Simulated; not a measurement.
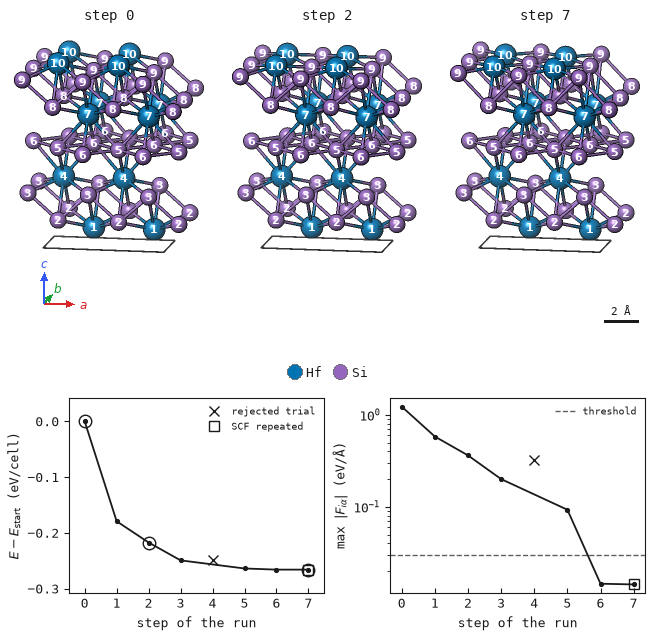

Frames of a constrained relaxation of a slab of composition Hf$_{2}$Si$_{3}$ (cut from the Cmcm phase), marked on the history of the run. A ball-and-stick model of the 2 × 1 repeat of the cell, outlined in the plane, without the vacuum, seen slightly off an axis.

Case: clean slab, lower half held. The slab is the (0 1 0) face of HfSi2. 4 atoms are held fixed.

Level of theory: DFT PBEsol, scalar-relativistic, plane waves, PAW.

Input file:
```yaml
crystal:
  lattice:
    - [3.6361020419, 0.0, 0.0]
    - [0.0, 3.6500013776, 0.0]
    - [0.0, 0.0, 27.1762398152]
  atoms:
    - { symbol: Hf, position: [0.75, 0.5, 0.3127732187] }
    - { symbol: Si, position: [0.25, 0.0, 0.3389092556] }
    - { symbol: Si, position: [0.75, 0.0, 0.3971653608] }
    - { symbol: Hf, position: [0.25, 0.5, 0.4233013977] }
    - { symbol: Si, position: [0.25, 0.0, 0.4998841435] }
    - { symbol: Si, position: [0.75, 0.5, 0.5001158565] }
    - { symbol: Hf, position: [0.75, 0.0, 0.5766986023] }
    - { symbol: Si, position: [0.25, 0.5, 0.6028346392] }
    - { symbol: Si, position: [0.75, 0.5, 0.6610907444] }
    - { symbol: Hf, position: [0.25, 0.0, 0.6872267813] }
basis:
  ecutwfc: 420
kpoints:
  mp_grid: { grid: [8, 8, 1] }
hamiltonian:
  xc: pbesol
scf:
  occupations: { method: gaussian, width: 0.1 }
output:
  forces: true
  eigenvalues: true
relax:
  adjacent_minimum: "off"
  f_tol: 0.03
  max_steps: 70
  constraints: [{ sites: [0, 1, 2, 3] }]
efield:
  axis: 3
  dipole_correction: true
  ramp_width: 0.04
```

Launched with:
```bash
dft run input.yaml --threads 2 --pin off --max-ram 5120MiB --backend cpu --events-out ev --progress --plain --runs-dir out
```

> What happens along the run?

The atom that moves furthest is Si9 (0.40 Å along the normal (+c)). By element the largest moves are Si 0.40 Å, Hf 0.19 Å. The cell doesn't change. Some distances before and after: Hf7–Si9 2.931 → 3.253 Å, Si8–Hf10 2.931 → 2.701 Å, Si8–Si9 2.411 → 2.610 Å, Hf7–Hf10 3.511 → 3.347 Å. Bond angles that change, for instance: Si9–Hf10–Si9 149.2° → 174.8°, Si8–Hf10–Si9 102.5° → 116.4°, Si8–Hf10–Si8 77.0° → 85.0°. Over 5 accepted moves (7 points after the start) the energy falls by 0.266 eV per cell of the calculation. The largest force component left free by the constraints goes from 1.2 to 0.014 eV/Å. The line search rejected the trial step at point 4 of the run, counted from 0. 1 step only repeated the SCF at the same geometry. From step 0 to 2: Si9 moves most (0.20 Å), energy −0.217 eV per cell of the calculation. From step 2 to 7: Si9 moves most (0.20 Å), energy −48.6 meV per cell of the calculation.

```csv
step,"E − E(0), meV/atom","largest force component, eV/Å",note
0,0.00,1.2286,
1,-17.90,0.5811,
2,-21.71,0.3624,
3,-24.91,0.2003,
4,-24.77,0.3212,rejected
5,-26.36,0.0930,
6,-26.57,0.0146,
7,-26.57,0.0143,"same geometry, SCF repeated"
```

Timing: a run of the PBEsol relaxation behind this (10 atoms in its input) took 4.6 min (wall time) on 2 threads of Arm Neoverse V2, with a peak memory of 0.91 GiB. The host was shared, and the program was a development build.
